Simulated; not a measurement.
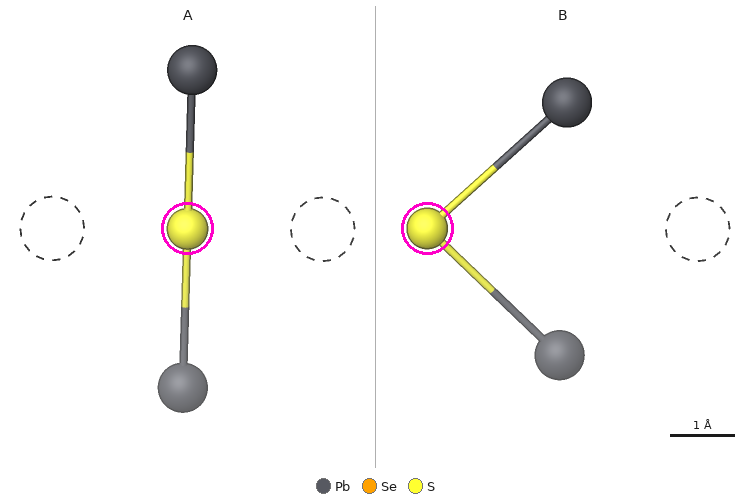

A vacancy jump of sulfur in Pb2SeS (P4/mmm phase), in a neutral cell with 15 atoms, whose images lie 8.5 Å apart. One frame is the relaxed vacancy; in the other the neighbouring S atom (ringed) was set half-way along its jump of 4.25 Å and all atoms were relaxed in the symmetry of that start. Dashed circles mark empty sites. The picture is a ball-and-stick view of the slice 3.8 Å thick through the jump, out to 4.5 Å from its middle, seen across the jump.

The calculation used an electronic-structure code, DFT PBEsol, scalar-relativistic, plane waves, PAW. Settings: plane-wave cutoff 420 eV; k-point mesh 4 × 4 × 4; occupations gaussian; smearing width 0.1 eV; no spin polarisation; atoms relaxed in a fixed cell; force threshold 0.02 eV/Å.

Which frame is the half-way one, and how far apart are the two in energy?

Frame A is the half-way start after relaxation. It lies 1.59 eV above the relaxed vacancy. The atom stays half-way, on the straight line. The symmetry of the start was kept and can hold it there, so for a path with one hump at the middle this is the barrier or an upper bound to it. There it has 2 Pb as nearest neighbours, the closest at 2.65 Å. Both cells are metallic on the mesh.

Limits of the set-up: the periodic images lie only 8.5 Å apart, so the values are limited by the cell's size.

Time and hardware: of two of the runs behind this (PBEsol relaxation; inputs of 15 atoms), the shorter needed 35 s of wall time and the longer 3.3 min, on 4 threads of Intel Xeon Platinum 8259CL (Skylake/Cascade Lake). Launch command: `dft run input.yaml --threads 4 --pin off --max-ram 9216MiB --backend cpu --events-out ev --progress --plain --runs-dir out`. The hosts were shared, and the program was a development build.
